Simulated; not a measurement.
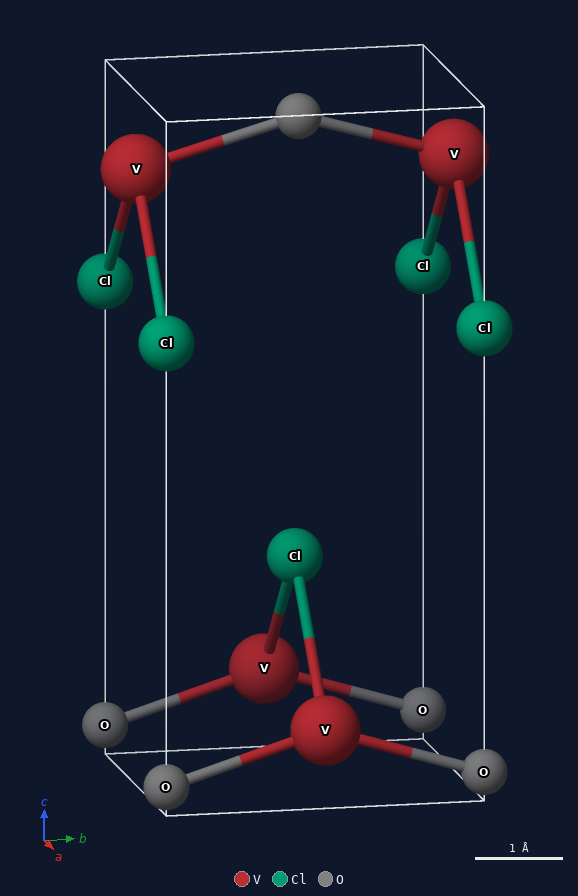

Ball-and-stick representation of a periodic structure, projected slightly off an axis. The conventional unit cell is drawn as a box. Cell: a = 3.33 Å, b = 3.75 Å, c = 8.20 Å, α = 90.00°, β = 90.00°, γ = 90.00°.

Starting structure: a structure as deposited in the Crystallography Open Database. The cell was then strained or its atoms displaced on purpose. It was the input of a calculation with the program.

**Describe the arrangement of the atoms.**

The material is VClO. Space group: Pm (No. 6). Lattice: primitive monoclinic. The cell holds 6 atoms (2 V, 2 Cl, 2 O), Z = 2. Around each V lie four O and two Cl (about 1.9 to 2.3 Å to O, 2.4 Å to Cl). The neighbours of Cl are two V in a bent arrangement at about 2.4 Å. The coordination shell of O holds four V at about 1.9 to 2.3 Å. Some metal-metal contacts may not be counted. The contacts within bonding distance build VClO layers parallel to (001).

Run with DFT r2SCAN, scalar-relativistic, plane waves, PAW and these settings: plane-wave cutoff 500 eV, an 8×8×4 k-point grid, Gaussian smearing of 0.05 eV, collinear spins.

**Which atoms carry magnetic moments in this run, and how do they order?**

The state reached is ferromagnetic. Sizes: V 1.5 to 1.6 μB; net moment 4.0 μB in the run's cell of 6 atoms.

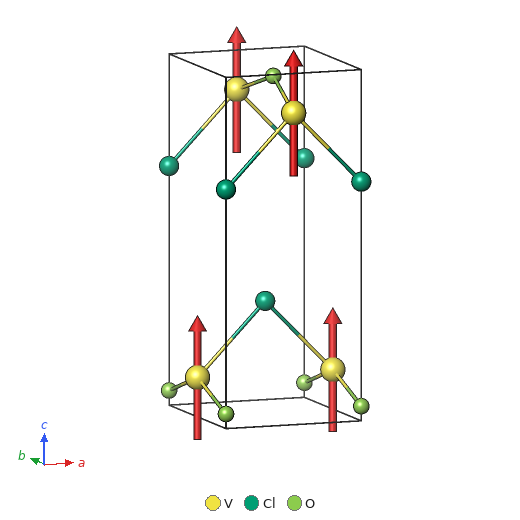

Site moments above 0.25 μB as arrows, small induced ones on non-metal atoms left out (red along the largest or up, blue against, purple across). The run's cell of 6 atoms is drawn.

**Classify it as metallic or gapped, with the value.**

A semiconductor at this level, with a gap of 0.46 eV on the k-mesh.

**Is the structure relaxed at this level of theory?**

No. The largest force is 1.95 eV/Å, on O. The pressure is 0.3 GPa. The stress isn't hydrostatic: its largest component is 1.7 GPa in size.

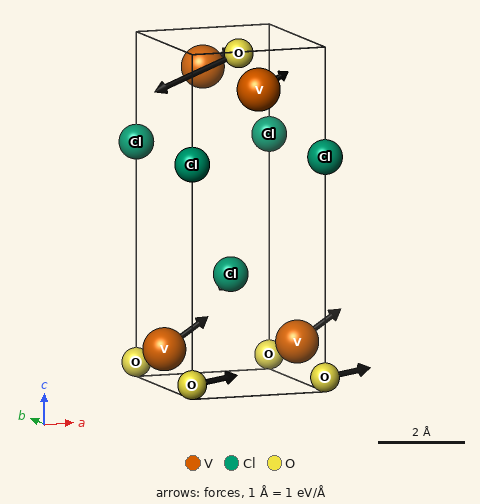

The forces as arrows. The run's cell of 6 atoms is drawn.

Time and hardware: the r2SCAN single point behind this (6 atoms in its input) needed 71 s on 4 threads of Arm Neoverse V1, with a peak memory of 0.96 GiB. The command was `dft run input.yaml --threads 4 --pin off --max-ram 7168MiB --backend cpu --events-out ev --progress --plain --runs-dir out`. The host was shared with other jobs. The program was a development build.
